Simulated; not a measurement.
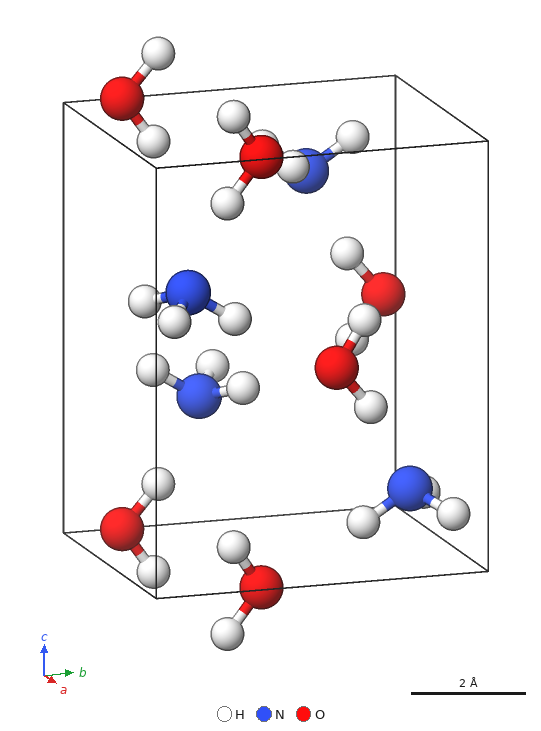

Shown here is a ball-and-stick view of the crystal, taken slightly off an axis. Thin lines show the conventional unit cell, with boundary atoms drawn in all their periodic places. Finite groups of bonded atoms are drawn whole.

Cell: a = 5.09 Å, b = 6.20 Å, c = 7.83 Å, α = 90.00°, β = 90.00°, γ = 90.00°.

The composition is H₅NO.

Question: What is the coordination of N?

Answer: Each N has three H in a trigonal pyramidal arrangement at about 1.0 Å.

Question: Which atoms are bonded to O?

Answer: Each O has two H in a bent arrangement at about 1.0 Å.

Question: In how many dimensions do the bonds extend?

Answer: The bonds build separate H2O and H3N groups.

The structure was taken from a structure listed in the Materials Project. Earlier steps of the study may have refined or changed the cell and positions. The program was used for an electronic-structure calculation on it.

Run time: the run behind this (28 atoms in its input) needed 40 s (wall time) on one thread of Arm Neoverse V1. The host was shared, and the program was a development build.
